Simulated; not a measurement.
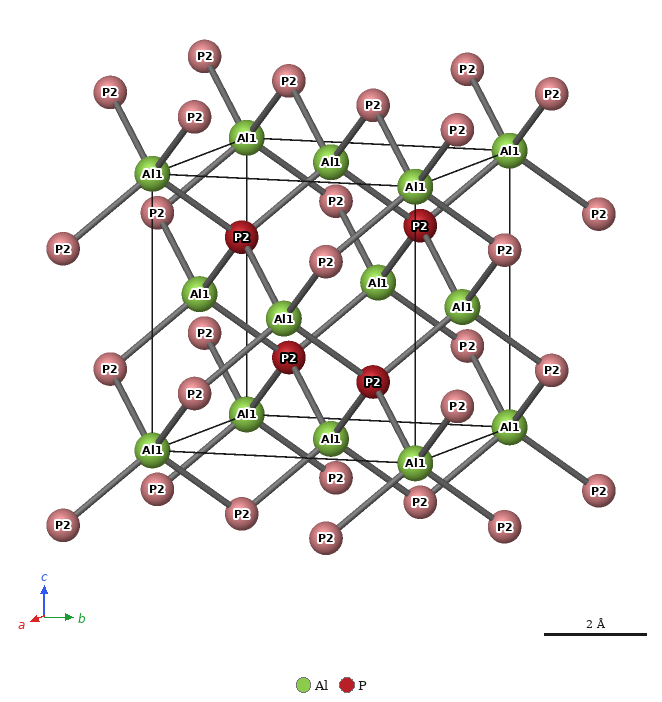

Figure 1. The input geometry (ball-and-stick view of the cell 4 times as large as that of the calculation, set on its symmetry axes, seen slightly off an axis; neighbours outside the cell are drawn fainter; atoms are numbered from 1 in the order of the input).

## Geometry relaxation, with input and output: AlP (part 1 of 2)

System: AlP (F-43m, 2 atoms in the cell).
Method: DFT PBE, scalar-relativistic, plane waves, PAW, no spin polarisation.

The structure derives from an entry of the Crystallography Open Database. It belongs to a series of runs on one base structure; here: relaxed at 16 GPa. Figures and captions count atoms from 1; the log counts them from 0 in places.

**Input file**
```yaml
crystal:
  lattice:
    - [0.0, 2.7538855109, 2.7538855109]
    - [2.7538855109, 0.0, 2.7538855109]
    - [2.7538855109, 2.7538855109, 0.0]
  atoms:
    - { symbol: Al, position: [0.0, 0.0, 0.0] }
    - { symbol: P, position: [0.75, 0.75, 0.75] }
basis:
  ecutwfc: 420
kpoints:
  mp_grid: { grid: [8, 8, 8] }
hamiltonian:
  xc: pbe
scf:
  occupations: { method: fixed }
output:
  forces: true
  stress: true
  eigenvalues: true
  write_density: true
  write_potential: true
  elf: true
  volumetric_format: npy
relax:
  adjacent_minimum: "off"
  f_tol: 0.001
  max_steps: 60
  cell: { stress_tol: 0.02, p_target: 16.0 }
```

Hardware: 1 thread of Intel Xeon @ 2.50GHz (Skylake/Cascade Lake), 189 GiB of memory available, shared host.

Launched with:
```bash
dft run input.yaml --threads 1 --pin off --max-ram 3072MiB --backend cpu --events-out ev --progress --plain --runs-dir out
```

**What the program printed**
```
Engine: dft, x86_64-unknown-linux-gnu
Pseudopotentials: kind: paw
Pseudopotential: Al, paw, valence charge 3, recommended cutoff 420 eV (normal), Al.paw
Pseudopotential: P, paw, valence charge 5, recommended cutoff 420 eV (normal), P.paw
Functional definition: PBE
  parameter kappa = 0.804
  parameter beta = 0.06672455060314922
  exchange = pbe_x(kappa = kappa, mu = beta*pi^2/3)
  correlation = pbe_c(beta = beta)
Crystal: 2 atoms, lattice volume = 41.770 Å³
Basis set: ecut = 420 eV, 869 PW (Γ), exchange–correlation on 54×54×54 points (8 copies of the dense FFT grid, shifted against one another)
Bands: 8, of which v1, the nominal top of the filled ones, is band 4 counted from 1 (3 counted from 0)
Symmetry: 24 space group operations
Space group: F-43m (ITA 216), of the structure as read, at distance tolerance 3.5e-5 Å
k-points: 29 of 512 (time reversal used)
Non-local potential: Al, projectors of the file, l = 0: 2, l = 1: 2, l = 2: 1
Non-local potential: P, projectors of the file, l = 0: 2, l = 1: 2, l = 2: 2
PAW form: soft (Blöchl's): semilocal exchange-correlation on the pseudo side does not see the compensation charge
PAW one-centre angular grid: Al, 110 points (default); XC on 64 Gauss nodes
PAW one-centre angular grid: P, 110 points (default); XC on 64 Gauss nodes
Initial density: superposition of atomic densities (neutral atoms: chi_scale 0, normalization atom), corrected by the library's trained network
Initial wavefunctions: pseudopotential atomic-orbital guess
Functional: x = pbe(κ = 0.804, μ = 0.2195149727645171), c = pbe(β = 0.06672455060314922)
SCF iter   1: F=—  HF=-1294.443588 eV  |F-HF|=—  |Δ(HF+E_count)|=         —  Δρ=1.33e-3  dr2=1.27e-3  ethr=1.77e-3  ⟨swp⟩=5.5  Hψ=1702  notcnv=0  defer=51
preconditioner: auto → none  [insulator: Δε(μ)=1.615 eV  Ē_g=9.844 eV  n_scr=8 (ndim 8)  ℏωp=16.3 eV  f_vac=0.000  ε∞_Penn≈3.7]
SCF iter   2: F=—  HF=-1294.443234 eV  |F-HF|=—  |Δ(HF+E_count)|=   3.54e-4  Δρ=4.00e-4  dr2=5.59e-5  ethr=1.59e-5  ⟨swp⟩=2.7  Hψ=630  notcnv=0  defer=54
SCF iter   3: F=—  HF=-1294.443290 eV  |F-HF|=—  |Δ(HF+E_count)|=   5.60e-5  Δρ=1.72e-4  dr2=8.51e-6  ethr=6.99e-7  ⟨swp⟩=2.0  Hψ=322  notcnv=0  defer=52
SCF iter   4: F=—  HF=-1294.443302 eV  |F-HF|=—  |Δ(HF+E_count)|=   1.17e-5  Δρ=2.07e-5  dr2=3.03e-7  ethr=1.06e-7  ⟨swp⟩=2.6  Hψ=355  notcnv=0  defer=53
iter 5 did not close the SCF: its close was put off for the readings that it lacked (scf_convergence_deferred on its scf_iter line)
SCF iter   5: F=-1294.443302 eV  HF=-1294.443302 eV  |F-HF|=8.01e-9  |Δ(HF+E_count)|=   9.86e-8  Δρ=5.07e-6  dr2=1.51e-8  ethr=3.78e-9  ⟨swp⟩=2.2  Hψ=348  notcnv=0  defer=53
SCF iter   6: F=-1294.443302 eV  HF=-1294.443302 eV  |F-HF|=5.53e-10  |Δ(HF+E_count)|=   1.62e-9  Δρ=1.09e-6  dr2=7.43e-10  ethr=1.89e-10  ⟨swp⟩=11.5  Hψ=2332  notcnv=0
SCF 1 converged in 6 iterations: F = -1294.443302 eV  dr2 = 7.43e-10
  greatest PAW one-centre occupation: 0.780 electrons in one spin orbital (limit 2), on the P atom at site 1 (counted from 0), in its partial waves of l = 0
relax step   1: F+E_penalty+E_count = -1294.44330166 eV  Δ(F+E_penalty+E_count) = +0.000e0 eV  max|allowed force component| = 1.665e-16 eV/Å  Δτ_max = 0.0000 Å  P = +0.000 GPa  Ω = 41.770 Å³  (6 SCF iters, dr2 threshold 1.00e-7 eV, accepted)
Crystal: 2 atoms, lattice volume = 35.942 Å³
Basis set: ecut = 420 eV, 725 PW (Γ), exchange–correlation on 54×54×54 points (8 copies of the dense FFT grid, shifted against one another)
Initial density: handed on by an earlier stage of this run
Initial wavefunctions: those handed on with the density
iter 1 solved again at ethr=5.31e-4 eV; its pass at ethr=3.10e-3 eV (dr2=4.25e-2 eV) is discarded
SCF iter   1: F=—  HF=-1294.189008 eV  |F-HF|=—  |Δ(HF+E_count)|=         —  Δρ=8.76e-3  dr2=4.25e-2  ethr=5.31e-4  ⟨swp⟩=1.2  Hψ=2001  notcnv=0  defer=30
preconditioner: auto → none  [insulator: Δε(μ)=1.416 eV  Ē_g=10.626 eV  n_scr=8 (ndim 8)  ℏωp=17.5 eV  f_vac=0.000  ε∞_Penn≈3.7]
SCF iter   2: F=—  HF=-1294.173897 eV  |F-HF|=—  |Δ(HF+E_count)|=   1.51e-2  Δρ=3.00e-3  dr2=3.38e-3  ethr=5.31e-4  ⟨swp⟩=3.0  Hψ=411  notcnv=0  defer=51
SCF iter   3: F=—  HF=-1294.172903 eV  |F-HF|=—  |Δ(HF+E_count)|=   9.94e-4  Δρ=7.51e-4  dr2=2.17e-4  ethr=4.22e-5  ⟨swp⟩=3.1  Hψ=412  notcnv=0  defer=56
SCF iter   4: F=—  HF=-1294.172910 eV  |F-HF|=—  |Δ(HF+E_count)|=   6.96e-6  Δρ=1.67e-4  dr2=6.63e-6  ethr=2.71e-6  ⟨swp⟩=3.0  Hψ=411  notcnv=0  defer=53
SCF iter   5: F=—  HF=-1294.172954 eV  |F-HF|=—  |Δ(HF+E_count)|=   4.42e-5  Δρ=1.12e-5  dr2=3.05e-8  ethr=2.50e-9  ⟨swp⟩=12.4  Hψ=2353  notcnv=0
SCF iter   6: F=-1294.172954 eV  HF=-1294.172954 eV  |F-HF|=1.41e-11  |Δ(HF+E_count)|=   5.46e-8  Δρ=1.20e-6  dr2=6.92e-10  ethr=3.82e-10  ⟨swp⟩=6.1  Hψ=1276  notcnv=0
SCF 2 converged in 6 iterations: F = -1294.172954 eV  dr2 = 6.92e-10
  greatest PAW one-centre occupation: 0.786 electrons in one spin orbital (limit 2), on the P atom at site 1 (counted from 0), in its partial waves of l = 0
relax step   2: F+E_penalty+E_count = -1294.17295396 eV  Δ(F+E_penalty+E_count) = +2.703e-1 eV  max|allowed force component| = 3.701e-17 eV/Å  Δτ_max = 0.0000 Å  P = +16.937 GPa  Ω = 35.942 Å³  energy of the carried Pulay correction = +1.164e-3 eV  (6 SCF iters, dr2 threshold 2.00e-7 eV, accepted)
Crystal: 2 atoms, lattice volume = 36.221 Å³
iter 1 solved again at ethr=1.67e-6 eV; its pass at ethr=3.10e-3 eV (dr2=1.34e-4 eV) is discarded
SCF iter   1: F=—  HF=-1294.201451 eV  |F-HF|=—  |Δ(HF+E_count)|=         —  Δρ=4.86e-4  dr2=1.34e-4  ethr=1.67e-6  ⟨swp⟩=2.1  Hψ=1786  notcnv=0  defer=52
preconditioner: auto → none  [insulator: Δε(μ)=1.319 eV  Ē_g=10.544 eV  n_scr=8 (ndim 8)  ℏωp=17.5 eV  f_vac=0.000  ε∞_Penn≈3.7]
SCF iter   2: F=—  HF=-1294.201444 eV  |F-HF|=—  |Δ(HF+E_count)|=   7.57e-6  Δρ=1.68e-4  dr2=1.08e-5  ethr=1.67e-6  ⟨swp⟩=2.0  Hψ=343  notcnv=0  defer=52
SCF iter   3: F=—  HF=-1294.201441 eV  |F-HF|=—  |Δ(HF+E_count)|=   2.55e-6  Δρ=4.37e-5  dr2=7.45e-7  ethr=1.36e-7  ⟨swp⟩=2.0  Hψ=342  notcnv=0  defer=52
SCF iter   4: F=-1294.201441 eV  HF=-1294.201441 eV  |F-HF|=1.75e-8  |Δ(HF+E_count)|=   8.80e-8  Δρ=9.46e-6  dr2=2.15e-8  ethr=2.50e-9  ⟨swp⟩=13.2  Hψ=2205  notcnv=0
SCF 3 converged in 4 iterations: F = -1294.201441 eV  dr2 = 2.15e-8
  greatest PAW one-centre occupation: 0.785 electrons in one spin orbital (limit 2), on the P atom at site 1 (counted from 0), in its partial waves of l = 0
relax step   3: F+E_penalty+E_count = -1294.20144145 eV  Δ(F+E_penalty+E_count) = -2.849e-2 eV  max|allowed force component| = 4.626e-17 eV/Å  Δτ_max = 0.0000 Å  P = +15.817 GPa  Ω = 36.221 Å³  energy of the carried Pulay correction = +1.104e-3 eV  (4 SCF iters, dr2 threshold 2.00e-7 eV, accepted)
Crystal: 2 atoms, lattice volume = 36.175 Å³
iter 1 solved again at ethr=4.41e-8 eV; its pass at ethr=3.10e-3 eV (dr2=3.53e-6 eV) is discarded
SCF iter   1: F=—  HF=-1294.196848 eV  |F-HF|=—  |Δ(HF+E_count)|=         —  Δρ=7.98e-5  dr2=3.55e-6  ethr=4.41e-8  ⟨swp⟩=2.4  Hψ=1710  notcnv=0
preconditioner: auto → none  [insulator: Δε(μ)=1.323 eV  Ē_g=10.552 eV  n_scr=8 (ndim 8)  ℏωp=17.5 eV  f_vac=0.000  ε∞_Penn≈3.7]
SCF iter   2: F=—  HF=-1294.196883 eV  |F-HF|=—  |Δ(HF+E_count)|=   3.48e-5  Δρ=2.54e-5  dr2=2.51e-7  ethr=4.41e-8  ⟨swp⟩=2.1  Hψ=346  notcnv=0
SCF iter   3: F=-1294.196882 eV  HF=-1294.196883 eV  |F-HF|=2.94e-9  |Δ(HF+E_count)|=   9.53e-8  Δρ=5.95e-6  dr2=1.30e-8  ethr=1.05e-9  ⟨swp⟩=10.4  Hψ=1926  notcnv=0
SCF 4 converged in 3 iterations: F = -1294.196882 eV  dr2 = 1.30e-8
relax step   4: F+E_penalty+E_count = -1294.19688250 eV  Δ(F+E_penalty+E_count) = +4.559e-3 eV  max|allowed force component| = 2.313e-17 eV/Å  Δτ_max = 0.0000 Å  P = +15.999 GPa  Ω = 36.175 Å³  energy of the carried Pulay correction = +1.114e-3 eV  (3 SCF iters, dr2 threshold 8.40e-8 eV, accepted)
Basis set: ecut = 420 eV, 725 PW (Γ), exchange–correlation on 50×50×50 points (8 copies of the dense FFT grid, shifted against one another)
Initial wavefunctions: pseudopotential atomic-orbital guess (no wavefunctions were taken with the density)
iter 1 solved again at ethr=1.47e-7 eV; its pass at ethr=3.10e-3 eV (dr2=1.17e-5 eV) is discarded
SCF iter   1: F=—  HF=-1294.196395 eV  |F-HF|=—  |Δ(HF+E_count)|=         —  Δρ=6.46e-5  dr2=1.75e-7  ethr=1.47e-7  ⟨swp⟩=3.3  Hψ=2451  notcnv=0  defer=56
preconditioner: auto → none  [insulator: Δε(μ)=1.322 eV  Ē_g=10.552 eV  n_scr=8 (ndim 8)  ℏωp=17.5 eV  f_vac=0.000  ε∞_Penn≈3.7]
SCF iter   2: F=—  HF=-1294.196321 eV  |F-HF|=—  |Δ(HF+E_count)|=   7.40e-5  Δρ=3.37e-5  dr2=4.66e-8  ethr=2.19e-9  ⟨swp⟩=2.1  Hψ=355  notcnv=0  defer=47
SCF iter   3: F=—  HF=-1294.196321 eV  |F-HF|=—  |Δ(HF+E_count)|=   6.21e-7  Δρ=8.74e-6  dr2=3.98e-9  ethr=5.83e-10  ⟨swp⟩=2.0  Hψ=347  notcnv=0  defer=47
SCF iter   4: F=—  HF=-1294.196321 eV  |F-HF|=—  |Δ(HF+E_count)|=   4.62e-8  Δρ=4.41e-7  dr2=5.55e-11  ethr=4.97e-11  ⟨swp⟩=2.0  Hψ=348  notcnv=0  defer=47
SCF iter   5: F=-1294.196321 eV  HF=-1294.196321 eV  |F-HF|=4.55e-12  |Δ(HF+E_count)|=  3.37e-11  Δρ=1.04e-7  dr2=1.43e-12  ethr=1.00e-12  ⟨swp⟩=9.3  Hψ=1983  notcnv=0
SCF 5 converged in 5 iterations: F = -1294.196321 eV  dr2 = 1.43e-12
relax step   5: F+E_penalty+E_count = -1294.19632120 eV  Δ(F+E_penalty+E_count) = +5.613e-4 eV  max|allowed force component| = 3.238e-17 eV/Å  Δτ_max = 0.0000 Å  P = +15.972 GPa  Ω = 36.175 Å³  stress off target by 2.82e-2 GPa  SCF on the basis re-selected at this cell (its energy is not comparable with the rows above)  (5 SCF iters)
basis re-selected at this cell: Δ(F+E_penalty+E_count) = +5.613e-4 eV, ΔP = -0.027 GPa vs the last step (what re-selecting the basis moved, of the pressure what is left beyond the Pulay correction that the steps carried, after the strain that the cell walked since its last selection, with what the two solves' SCF thresholds leave and, on support functions, any second-order correction that the steps lacked; it is no measure of the basis error at this ecutwfc). The dense FFT grid was sized anew with the basis: this SCF ran on 25×25×25 points, the steps before it on 27×27×27, so part of this shift can come from that change (see relax.cell in the input reference). This SCF's stress stands 2.82e-2 GPa from its target on what of the cell is left free (relax.cell.stress_tol is 2.00e-2 GPa) and its largest allowed force component is 3.24e-17 eV/Å (relax.f_tol is 1.00e-3 eV/Å): not within both, so this SCF does not close the relaxation
Crystal: 2 atoms, lattice volume = 36.168 Å³
iter 1 solved again at ethr=1.17e-9 eV; its pass at ethr=3.10e-3 eV (dr2=9.39e-8 eV) is discarded
SCF iter   1: F=—  HF=-1294.195687 eV  |F-HF|=—  |Δ(HF+E_count)|=         —  Δρ=1.31e-5  dr2=9.49e-8  ethr=1.17e-9  ⟨swp⟩=2.4  Hψ=1714  notcnv=0
preconditioner: auto → none  [insulator: Δε(μ)=1.321 eV  Ē_g=10.553 eV  n_scr=8 (ndim 8)  ℏωp=17.5 eV  f_vac=0.000  ε∞_Penn≈3.7]
SCF iter   2: F=—  HF=-1294.195612 eV  |F-HF|=—  |Δ(HF+E_count)|=   7.48e-5  Δρ=4.64e-6  dr2=8.70e-9  ethr=1.17e-9  ⟨swp⟩=2.0  Hψ=348  notcnv=0
SCF iter   3: F=-1294.195612 eV  HF=-1294.195612 eV  |F-HF|=1.07e-10  |Δ(HF+E_count)|=   2.78e-9  Δρ=1.40e-6  dr2=8.43e-10  ethr=2.48e-11  ⟨swp⟩=8.7  Hψ=1694  notcnv=0
SCF 6 converged in 3 iterations: F = -1294.195612 eV  dr2 = 8.43e-10
relax step   6: F+E_penalty+E_count = -1294.19561219 eV  Δ(F+E_penalty+E_count) = +7.090e-4 eV  max|allowed force component| = 3.238e-17 eV/Å  Δτ_max = 0.0000 Å  P = +16.000 GPa  Ω = 36.168 Å³  energy of the carried Pulay correction = +1.803e-6 eV  (3 SCF iters, dr2 threshold 1.99e-9 eV, accepted)
iter 1 solved again at ethr=1.37e-7 eV; its pass at ethr=3.10e-3 eV (dr2=1.09e-5 eV) is discarded
SCF iter   1: F=—  HF=-1294.195687 eV  |F-HF|=—  |Δ(HF+E_count)|=         —  Δρ=2.96e-6  dr2=3.78e-9  ethr=1.37e-7  ⟨swp⟩=3.3  Hψ=2451  notcnv=0  defer=56
eigensolver tolerance schedule: the retry pair's looser diagonalisation over-reported the residual by 2894.22 of it (diagonalisation noise at 0.15 of the residual, at the tolerance the schedule requests for it); recorded, not acted on — ethr = c·dr2/N_el stays at c = 1.0e-1
preconditioner: auto → none  [insulator: Δε(μ)=1.321 eV  Ē_g=10.552 eV  n_scr=8 (ndim 8)  ℏωp=17.5 eV  f_vac=0.000  ε∞_Penn≈3.7]
SCF iter   2: F=—  HF=-1294.195612 eV  |F-HF|=—  |Δ(HF+E_count)|=   7.49e-5  Δρ=2.17e-6  dr2=2.14e-9  ethr=4.72e-11  ⟨swp⟩=3.6  Hψ=470  notcnv=0  defer=48
SCF iter   3: F=—  HF=-1294.195612 eV  |F-HF|=—  |Δ(HF+E_count)|=  5.90e-10  Δρ=1.21e-6  dr2=5.71e-10  ethr=2.67e-11  ⟨swp⟩=1.5  Hψ=271  notcnv=0  defer=48
SCF iter   4: F=—  HF=-1294.195612 eV  |F-HF|=—  |Δ(HF+E_count)|=  6.39e-11  Δρ=1.01e-6  dr2=4.88e-10  ethr=7.13e-12  ⟨swp⟩=2.0  Hψ=348  notcnv=0  defer=48
SCF iter   5: F=—  HF=-1294.195612 eV  |F-HF|=—  |Δ(HF+E_count)|=  1.23e-10  Δρ=5.73e-7  dr2=1.47e-10  ethr=6.10e-12  ⟨swp⟩=1.0  Hψ=233  notcnv=0  defer=48
SCF iter   6: F=—  HF=-1294.195612 eV  |F-HF|=—  |Δ(HF+E_count)|=  3.73e-11  Δρ=2.36e-7  dr2=2.29e-11  ethr=1.83e-12  ⟨swp⟩=1.9  Hψ=329  notcnv=0  defer=48
SCF iter   7: F=—  HF=-1294.195612 eV  |F-HF|=—  |Δ(HF+E_count)|=  4.32e-12  Δρ=9.92e-8  dr2=3.88e-12  ethr=1.00e-12  ⟨swp⟩=1.0  Hψ=232  notcnv=0  defer=48
SCF iter   8: F=-1294.195612 eV  HF=-1294.195612 eV  |F-HF|=0.00e0  |Δ(HF+E_count)|=  1.14e-12  Δρ=2.04e-8  dr2=1.60e-13  ethr=1.00e-12  ⟨swp⟩=9.9  Hψ=1714  notcnv=0
SCF 7 converged in 8 iterations: F = -1294.195612 eV  dr2 = 1.60e-13
relax step   7: F+E_penalty+E_count = -1294.19561219 eV  Δ(F+E_penalty+E_count) = -1.164e-10 eV  max|allowed force component| = 3.238e-17 eV/Å  Δτ_max = 0.0000 Å  P = +16.000 GPa  Ω = 36.168 Å³  stress off target by 3.16e-5 GPa  SCF on the basis re-selected at this cell (its energy is not comparable with the rows above)  (8 SCF iters)
```

Run time: the PBE cell relaxation behind this (2 atoms in its input) needed 19 s (wall time) on one thread of Intel Xeon at 2.5 GHz (Skylake/Cascade Lake). The machine was shared with other jobs. The program was a development build.
